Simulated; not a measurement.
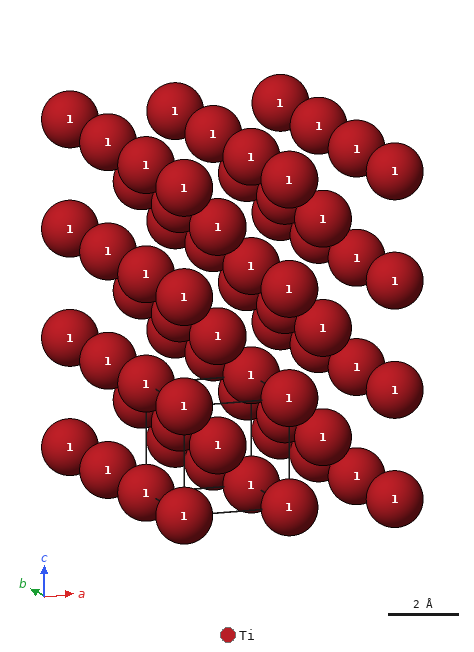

The starting point is a crystal of Ti (set up in Im-3m). The picture is a spheres-only view of the conventional cell (2 times the calculation's cell), repeated 2 × 3 × 3 with one cell outlined, seen slightly off an axis. Lengths and directions refer to the drawn axes.

All numbers below come from DFT PBEsol, scalar-relativistic, plane waves, PAW. Settings: plane-wave cutoff 420 eV; occupations gaussian; smearing width 0.1 eV; no spin polarisation. The k-mesh is chosen for each cell (18×18×18, 16×16×16).

The variant: Every titanium atom is replaced by zirconium, which gives Zr. Cell and atoms are relaxed again (to zero pressure within 0.1 GPa, forces under 0.01 eV/Å).

Input
```yaml
crystal:
  lattice:
    - [-1.7673333012, 1.7673333012, 1.7673333012]
    - [1.7673333012, -1.7673333012, 1.7673333012]
    - [1.7673333012, 1.7673333012, -1.7673333012]
  atoms:
    - { symbol: Zr, position: [0.0, 0.0, 0.0] }
basis:
  ecutwfc: 420
kpoints:
  mp_grid: { grid: [16, 16, 16] }
hamiltonian:
  xc: pbesol
scf:
  occupations: { method: gaussian, width: 0.1 }
output:
  forces: true
  stress: true
  eigenvalues: true
  write_density: true
  write_potential: true
  elf: true
  volumetric_format: npy
relax:
  adjacent_minimum: "off"
  f_tol: 0.01
  max_steps: 60
  cell: { stress_tol: 0.1 }
```

Launched with:
```bash
dft run input.yaml --threads 1 --pin off --max-ram 2560MiB --backend cpu --events-out ev --progress --plain --runs-dir out
```

What is the effect?

Answer. The volume per atom goes from 16.54 to 21.83 Å³. Cell: a = b = c 3.210 → 3.521 Å (+9.7 %). Volume +32.0 %. The space group stays Im-3m (No. 229).

The changed structure in the same view:

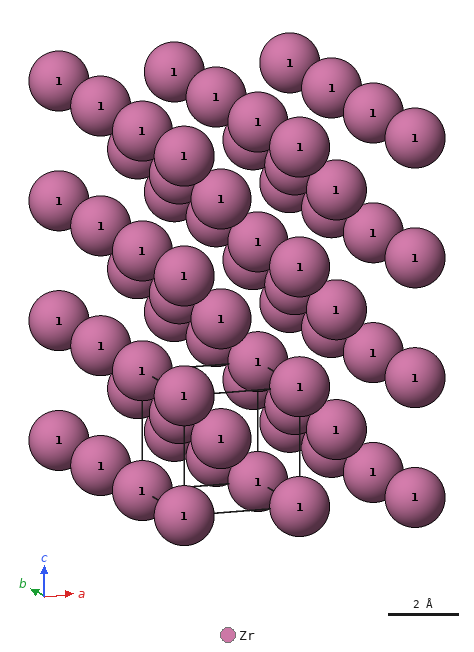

Of two of the runs behind this (PBEsol cell relaxation), the shorter took 9.2 s of wall time and the longer 13 s, on one thread of Arm Neoverse V1. The hosts were shared, and the program was a development build.
